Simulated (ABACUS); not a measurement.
# Ag: geometry relaxation (part 1 of 2)

System: Ag (Fm-3m, 1 atom in the cell).
Method: Kohn-Sham DFT of a periodic cell, OLYP, SSSP 1.3 efficiency PBE, no spin polarisation (ABACUS 3.10.1).

The structure derives from an entry of the Crystallography Open Database.

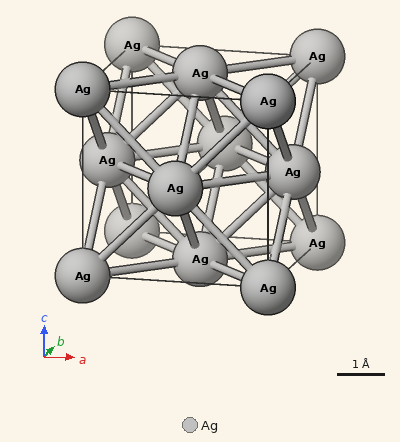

Fig. 1: The input geometry (ball-and-stick view of the cell 4 times as large as that of the calculation, set on its symmetry axes, seen slightly off an axis).

## Summary

- outcome: converged
- space group (tolerance 0.01 Å): Fm-3m (225)
- electrons treated: 19
- free energy: −3913.3615 eV
- Fermi energy: 16.753 eV
- gap on the k-point mesh: none (metallic)
- pressure: −0.04 GPa
- final volume: 18.51 Å³
- largest force (length of the vector) at the end: under 0.001 eV/Å
- final cell: a = 2.969 Å, b = 2.969 Å, c = 2.969 Å, α = 60.00°, β = 60.00°, γ = 60.00°
- hardware: 4 threads of Intel Xeon (Sapphire Rapids), 16 GiB of memory available, shared host

## Input file
```python
"""Relaxation by an ASE optimiser with ABACUS as a small file-based calculator."""
import re
import subprocess
import spglib
from ase import Atoms
import numpy as np
from ase.calculators.calculator import Calculator, all_changes
from ase.filters import FrechetCellFilter
from ase.io import read
from ase.optimize import FIRE
from ase.stress import full_3x3_to_voigt_6_stress
from ase.units import Bohr, GPa

atoms = read("Ag.cif")
cell, frac, numbers = spglib.standardize_cell((atoms.cell[:], atoms.get_scaled_positions(), atoms.numbers), to_primitive=True, symprec=1e-4)
atoms = Atoms(numbers=numbers, cell=cell, scaled_positions=frac, pbc=True)  # the primitive cell
atoms = atoms[(-atoms.numbers).argsort(kind="stable")]  # ABACUS lists atoms element by element
pseudo = {'Ag': 'Ag_ONCV_PBE-1.0.oncvpsp.upf'}
orbital = {}
magmoms = None
kmesh = [9, 9, 9]
params = {
    'suffix': 'Ag',
    'calculation': 'scf',
    'basis_type': 'pw',
    'pseudo_dir': './',
    'symmetry': 1,
    'dft_functional': 'GGA_X_OPTX+GGA_C_LYP',
    'ecutwfc': 55,
    'pseudo_rcut': 10,
    'nspin': 1,
    'nbands': 14,
    'ks_solver': 'dav',
    'smearing_method': 'fd',
    'smearing_sigma': 0.00367493,
    'scf_thr': 1e-08,
    'scf_nmax': 100,
    'mixing_type': 'broyden',
    'mixing_beta': 0.7,
    'cal_force': 1,
    'cal_stress': 1,
    'ecutrho': 440,
    'kpar': 4,
}


def write_input(atoms):
    symbols = atoms.get_chemical_symbols()
    elements = list(dict.fromkeys(symbols))
    lines = ["ATOMIC_SPECIES"] + [f"{e} {atoms.get_masses()[symbols.index(e)]:.4f} {pseudo[e]}" for e in elements]
    if orbital:
        lines += ["", "NUMERICAL_ORBITAL"] + [orbital[e] for e in elements]
    lines += ["", "LATTICE_CONSTANT", f"{1 / Bohr:.10f}", "", "LATTICE_VECTORS"]
    lines += [" ".join(f"{x:.10f}" for x in v) for v in atoms.cell]
    lines += ["", "ATOMIC_POSITIONS", "Direct"]
    for e in elements:
        lines += ["", e, "0.0", str(symbols.count(e))]
        for i, p in enumerate(atoms.get_scaled_positions(wrap=False)):
            if symbols[i] == e:
                mag = "" if magmoms is None else " mag " + " ".join(str(x) for x in (magmoms[i] if isinstance(magmoms[i], list) else [magmoms[i]]))
                lines.append(" ".join(f"{x:.10f}" for x in p) + " 1 1 1" + mag)
    open("STRU", "w").write("\n".join(lines) + "\n")
    open("KPT", "w").write("K_POINTS\n0\nGamma\n%d %d %d 0 0 0\n" % tuple(kmesh))
    open("INPUT", "w").write("INPUT_PARAMETERS\n" + "".join(f"{k:<20s}{v}\n" for k, v in params.items()))


class Abacus(Calculator):
    implemented_properties = ["energy", "free_energy", "forces", "stress"]

    def calculate(self, atoms=None, properties=("energy",), system_changes=all_changes):
        super().calculate(atoms, properties, system_changes)
        write_input(self.atoms)
        subprocess.run(['mpirun', '-np', '4', 'abacus'], check=True)
        log = open("OUT.Ag/running_scf.log").read()
        if "charge density convergence is achieved" not in log:
            raise RuntimeError("SCF not converged")
        rows = lambda title, n: np.array([l.split()[-3:] for l in log.split(title)[-1].split("\n")[2:2 + n]], float)
        energy = float(re.findall(r"FINAL_ETOT_IS (\S+)", log)[-1])
        stress = -rows("TOTAL-STRESS", 3) / 10 * GPa  # ABACUS prints kbar, compression positive
        self.results = dict(energy=energy, free_energy=energy, forces=rows("TOTAL-FORCE", len(self.atoms)), stress=full_3x3_to_voigt_6_stress(stress))


atoms.calc = Abacus()
opt = FIRE(FrechetCellFilter(atoms), logfile="opt.log", trajectory="relax.traj")
print("optimiser converged:", opt.run(fmax=0.01, steps=60))
```

## File Ag.cif
```
data_Ag
_cell_length_a 4.08550000
_cell_length_b 4.08550000
_cell_length_c 4.08550000
_cell_angle_alpha 90.00000000
_cell_angle_beta 90.00000000
_cell_angle_gamma 90.00000000
_space_group_name_H-M_alt 'Fm-3m'
_space_group_name_Hall '-F 4 2 3'
_space_group_IT_number 225
loop_
_space_group_symop_operation_xyz
'x,y,z'
'-x,-y,-z'
'-y,x,z'
'y,-x,-z'
'-x,-y,z'
'x,y,-z'
'y,-x,z'
'-y,x,-z'
'x,-y,-z'
'-x,y,z'
'-y,-x,-z'
'y,x,z'
'-x,y,-z'
'x,-y,z'
'y,x,-z'
'-y,-x,z'
'z,x,y'
'-z,-x,-y'
'z,-y,x'
'-z,y,-x'
'z,-x,-y'
'-z,x,y'
'z,y,-x'
'-z,-y,x'
'-z,x,-y'
'z,-x,y'
'-z,-y,-x'
'z,y,x'
'-z,-x,y'
'z,x,-y'
'-z,y,x'
'z,-y,-x'
'y,z,x'
'-y,-z,-x'
'x,z,-y'
'-x,-z,y'
'-y,z,-x'
'y,-z,x'
'-x,z,y'
'x,-z,-y'
'-y,-z,x'
'y,z,-x'
'-x,-z,-y'
'x,z,y'
'y,-z,-x'
'-y,z,x'
'x,-z,y'
'-x,z,-y'
'x,y+1/2,z+1/2'
'-x,-y+1/2,-z+1/2'
'-y,x+1/2,z+1/2'
'y,-x+1/2,-z+1/2'
'-x,-y+1/2,z+1/2'
'x,y+1/2,-z+1/2'
'y,-x+1/2,z+1/2'
'-y,x+1/2,-z+1/2'
'x,-y+1/2,-z+1/2'
'-x,y+1/2,z+1/2'
'-y,-x+1/2,-z+1/2'
'y,x+1/2,z+1/2'
'-x,y+1/2,-z+1/2'
'x,-y+1/2,z+1/2'
'y,x+1/2,-z+1/2'
'-y,-x+1/2,z+1/2'
'z,x+1/2,y+1/2'
'-z,-x+1/2,-y+1/2'
'z,-y+1/2,x+1/2'
'-z,y+1/2,-x+1/2'
'z,-x+1/2,-y+1/2'
'-z,x+1/2,y+1/2'
'z,y+1/2,-x+1/2'
'-z,-y+1/2,x+1/2'
'-z,x+1/2,-y+1/2'
'z,-x+1/2,y+1/2'
'-z,-y+1/2,-x+1/2'
'z,y+1/2,x+1/2'
'-z,-x+1/2,y+1/2'
'z,x+1/2,-y+1/2'
'-z,y+1/2,x+1/2'
'z,-y+1/2,-x+1/2'
'y,z+1/2,x+1/2'
'-y,-z+1/2,-x+1/2'
'x,z+1/2,-y+1/2'
'-x,-z+1/2,y+1/2'
'-y,z+1/2,-x+1/2'
'y,-z+1/2,x+1/2'
'-x,z+1/2,y+1/2'
'x,-z+1/2,-y+1/2'
'-y,-z+1/2,x+1/2'
'y,z+1/2,-x+1/2'
'-x,-z+1/2,-y+1/2'
'x,z+1/2,y+1/2'
'y,-z+1/2,-x+1/2'
'-y,z+1/2,x+1/2'
'x,-z+1/2,y+1/2'
'-x,z+1/2,-y+1/2'
'x+1/2,y,z+1/2'
'-x+1/2,-y,-z+1/2'
'-y+1/2,x,z+1/2'
'y+1/2,-x,-z+1/2'
'-x+1/2,-y,z+1/2'
'x+1/2,y,-z+1/2'
'y+1/2,-x,z+1/2'
'-y+1/2,x,-z+1/2'
'x+1/2,-y,-z+1/2'
'-x+1/2,y,z+1/2'
'-y+1/2,-x,-z+1/2'
'y+1/2,x,z+1/2'
'-x+1/2,y,-z+1/2'
'x+1/2,-y,z+1/2'
'y+1/2,x,-z+1/2'
'-y+1/2,-x,z+1/2'
'z+1/2,x,y+1/2'
'-z+1/2,-x,-y+1/2'
'z+1/2,-y,x+1/2'
'-z+1/2,y,-x+1/2'
'z+1/2,-x,-y+1/2'
'-z+1/2,x,y+1/2'
'z+1/2,y,-x+1/2'
'-z+1/2,-y,x+1/2'
'-z+1/2,x,-y+1/2'
'z+1/2,-x,y+1/2'
'-z+1/2,-y,-x+1/2'
'z+1/2,y,x+1/2'
'-z+1/2,-x,y+1/2'
'z+1/2,x,-y+1/2'
'-z+1/2,y,x+1/2'
'z+1/2,-y,-x+1/2'
'y+1/2,z,x+1/2'
'-y+1/2,-z,-x+1/2'
'x+1/2,z,-y+1/2'
'-x+1/2,-z,y+1/2'
'-y+1/2,z,-x+1/2'
'y+1/2,-z,x+1/2'
'-x+1/2,z,y+1/2'
'x+1/2,-z,-y+1/2'
'-y+1/2,-z,x+1/2'
'y+1/2,z,-x+1/2'
'-x+1/2,-z,-y+1/2'
'x+1/2,z,y+1/2'
'y+1/2,-z,-x+1/2'
'-y+1/2,z,x+1/2'
'x+1/2,-z,y+1/2'
'-x+1/2,z,-y+1/2'
'x+1/2,y+1/2,z'
'-x+1/2,-y+1/2,-z'
'-y+1/2,x+1/2,z'
'y+1/2,-x+1/2,-z'
'-x+1/2,-y+1/2,z'
'x+1/2,y+1/2,-z'
'y+1/2,-x+1/2,z'
'-y+1/2,x+1/2,-z'
'x+1/2,-y+1/2,-z'
'-x+1/2,y+1/2,z'
'-y+1/2,-x+1/2,-z'
'y+1/2,x+1/2,z'
'-x+1/2,y+1/2,-z'
'x+1/2,-y+1/2,z'
'y+1/2,x+1/2,-z'
'-y+1/2,-x+1/2,z'
'z+1/2,x+1/2,y'
'-z+1/2,-x+1/2,-y'
'z+1/2,-y+1/2,x'
'-z+1/2,y+1/2,-x'
'z+1/2,-x+1/2,-y'
'-z+1/2,x+1/2,y'
'z+1/2,y+1/2,-x'
'-z+1/2,-y+1/2,x'
'-z+1/2,x+1/2,-y'
'z+1/2,-x+1/2,y'
'-z+1/2,-y+1/2,-x'
'z+1/2,y+1/2,x'
'-z+1/2,-x+1/2,y'
'z+1/2,x+1/2,-y'
'-z+1/2,y+1/2,x'
'z+1/2,-y+1/2,-x'
'y+1/2,z+1/2,x'
'-y+1/2,-z+1/2,-x'
'x+1/2,z+1/2,-y'
'-x+1/2,-z+1/2,y'
'-y+1/2,z+1/2,-x'
'y+1/2,-z+1/2,x'
'-x+1/2,z+1/2,y'
'x+1/2,-z+1/2,-y'
'-y+1/2,-z+1/2,x'
'y+1/2,z+1/2,-x'
'-x+1/2,-z+1/2,-y'
'x+1/2,z+1/2,y'
'y+1/2,-z+1/2,-x'
'-y+1/2,z+1/2,x'
'x+1/2,-z+1/2,y'
'-x+1/2,z+1/2,-y'
loop_
_atom_site_label
_atom_site_type_symbol
_atom_site_symmetry_multiplicity
_atom_site_Wyckoff_symbol
_atom_site_fract_x
_atom_site_fract_y
_atom_site_fract_z
_atom_site_occupancy
Ag1 Ag 4 a 0.0000000000 0.0000000000 0.0000000000 1
```

## File INPUT
```
INPUT_PARAMETERS
suffix              Ag
calculation         scf
basis_type          pw
pseudo_dir          ./
symmetry            1
dft_functional      GGA_X_OPTX+GGA_C_LYP
ecutwfc             55
pseudo_rcut         10
nspin               1
nbands              14
ks_solver           dav
smearing_method     fd
smearing_sigma      0.00367493
scf_thr             1e-08
scf_nmax            100
mixing_type         broyden
mixing_beta         0.7
cal_force           1
cal_stress          1
ecutrho             440
kpar                4
```

## File STRU
```
ATOMIC_SPECIES
Ag 107.8682 Ag_ONCV_PBE-1.0.oncvpsp.upf

LATTICE_CONSTANT
1.8897261258

LATTICE_VECTORS
0.0000000000 2.0994880500 2.0994880500
2.0994880500 -0.0000000000 2.0994880500
2.0994880500 2.0994880500 -0.0000000000

ATOMIC_POSITIONS
Direct

Ag
0.0
1
0.0000000000 0.0000000000 -0.0000000000 1 1 1
```

## File KPT
```
K_POINTS
0
Gamma
9 9 9 0 0 0
```

Launch command:
```bash
OMP_NUM_THREADS=1 python run_abacus.py > log
```

## Log
```
ABACUS v3.10.1

               Atomic-orbital Based Ab-initio Computation at UStc

 ------------------------------------------------------------------------------------

 READING GENERAL INFORMATION
                           global_out_dir = OUT.Ag/
                           global_in_card = INPUT
                               pseudo_dir = ./
                              orbital_dir =
                                    DSIZE = 4
                                    GSIZE = 1

 READING UNITCELL INFORMATION
                                    ntype = 1
                  lattice constant (Bohr) = 1.88973
              lattice constant (Angstrom) = 1

 READING ATOM TYPE 1
                               atom label = Ag
                      L=0, number of zeta = 1
                      L=1, number of zeta = 1
                      L=2, number of zeta = 1
             number of atom for this type = 1

                        TOTAL ATOM NUMBER = 1
DIRECT COORDINATES
    atom                   x                   y                   z     mag                  vx                  vy                  vz
taud_Ag1            0.0000000000        0.0000000000        0.0000000000  0.0000        0.0000000000        0.0000000000        0.0000000000

                          Volume (Bohr^3) = 124.901
                             Volume (A^3) = 18.5084

 Lattice vectors: (Cartesian coordinate: in unit of a_0)
                   +0            +2.09949            +2.09949
             +2.09949                  -0            +2.09949
             +2.09949            +2.09949                  -0
 Reciprocal vectors: (Cartesian coordinate: in unit of 2 pi/a_0)
            -0.238153           +0.238153           +0.238153
            +0.238153           -0.238153           +0.238153
            +0.238153           +0.238153           -0.238153
 The esolver type has been set to : ksdft_pw

                PAO radial cut off (Bohr) = 10

 Read in pseudopotential file is Ag_ONCV_PBE-1.0.oncvpsp.upf
                     pseudopotential type = NC
          exchange-correlation functional = PBE
                 nonlocal core correction = 0
                        valence electrons = 19
                                     lmax = 2
                           number of zeta = 4
                     number of projectors = 6
                           L of projector = 0
                           L of projector = 0
                           L of projector = 1
                           L of projector = 1
                           L of projector = 2
                           L of projector = 2
 XC functional updated to : GGA_X_OPTX+GGA_C_LYP
          exchange-correlation functional = GGA_X_OPTX+GGA_C_LYP
     initial pseudo atomic orbital number = 10

 SETUP THE ELECTRONS NUMBER
            electron number of element Ag = 19
      total electron number of element Ag = 19
            AUTOSET number of electrons:  = 19
                           occupied bands = 10
                                   NBANDS = 14
                                   NLOCAL = 9

%%%%%%%%%%%%%%%%%%%%%%%%%%%%%%%%%%%%%%%%%%%%%%%%%%%%%%%%%%%%%%%%%%%%%%%%%%%%%%%%%%%%%%%%%%%%%%%%%%%%%%%%%%
 Warning: the number of valence electrons in pseudopotential > 11 for Ag: [Kr] 4d10 5s1
 Pseudopotentials with additional electrons can yield (more) accurate outcomes, but may be less efficient.
 If you're confident that your chosen pseudopotential is appropriate, you can safely ignore this warning.
%%%%%%%%%%%%%%%%%%%%%%%%%%%%%%%%%%%%%%%%%%%%%%%%%%%%%%%%%%%%%%%%%%%%%%%%%%%%%%%%%%%%%%%%%%%%%%%%%%%%%%%%%%

 SETUP THE PLANE WAVE BASIS
 energy cutoff for charge/potential (unit:Ry) = 220
            fft grid for charge/potential = [ 27, 27, 27 ]
                        fft grid division = [ 1, 1, 1 ]
        big fft grid for charge/potential = [ 40, 40, 40 ]
                                     nbxx = 64000
                                     nrxx = 19683

 SETUP PLANE WAVES FOR CHARGE/POTENTIAL
                    number of plane waves = 6855
                         number of sticks = 475

 PARALLEL PW FOR CHARGE/POTENTIAL
     PROC   COLUMNS(POT)             PW
        1            475           6855
 --------------- sum -------------------
        1            475           6855
                            number of |g| = 119
                                  max |g| = 19.6808
                                  min |g| = 0

 energy cutoff for dense charge/potential (unit:Ry) = 440
      fft grid for dense charge/potential = [ 40, 40, 40 ]
                                     nrxx = 64000

 SETUP PLANE WAVES FOR dense CHARGE/POTENTIAL
                    number of plane waves = 19579
                         number of sticks = 955

 PARALLEL PW FOR dense CHARGE/POTENTIAL
     PROC   COLUMNS(POT)             PW
        1            955          19579
 --------------- sum -------------------
        1            955          19579
                            number of |g| = 236
                                  max |g| = 39.6452
                                  min |g| = 0

----------- Double Check Mixing Parameters Begin ------------
mixing_type: broyden
mixing_beta: 0.7
mixing_gg0: 1
mixing_gg0_min: 0.1
mixing_ndim: 8
----------- Double Check Mixing Parameters End ------------

 LATTICE VECTORS: (CARTESIAN COORDINATE: IN UNIT OF A0)
                   +0            +2.09949            +2.09949
             +2.09949                  -0            +2.09949
             +2.09949            +2.09949                  -0
                       right hand lattice = 1
                                   NORM_A = 2.96912
                                   NORM_B = 2.96912
                                   NORM_C = 2.96912
                           ALPHA (DEGREE) = 60
                           BETA  (DEGREE) = 60
                           GAMMA (DEGREE) = 60

 The lattice vectors have been changed (STRU_SIMPLE.cif)

(for optimal symmetric configuration:)
                             BRAVAIS TYPE = 3
                     BRAVAIS LATTICE NAME = 03. Cubic F (face-centered)
                                    ibrav = 3
                                    IBRAV = 3
                                  BRAVAIS = FACE CENTERED CUBIC
                       LATTICE CONSTANT A = 4.19898
Original cell was already a primitive cell.
                        ROTATION MATRICES = 48
              PURE POINT GROUP OPERATIONS = 48
                   SPACE GROUP OPERATIONS = 48
                              POINT GROUP = O_h
               POINT GROUP IN SPACE GROUP = O_h
```
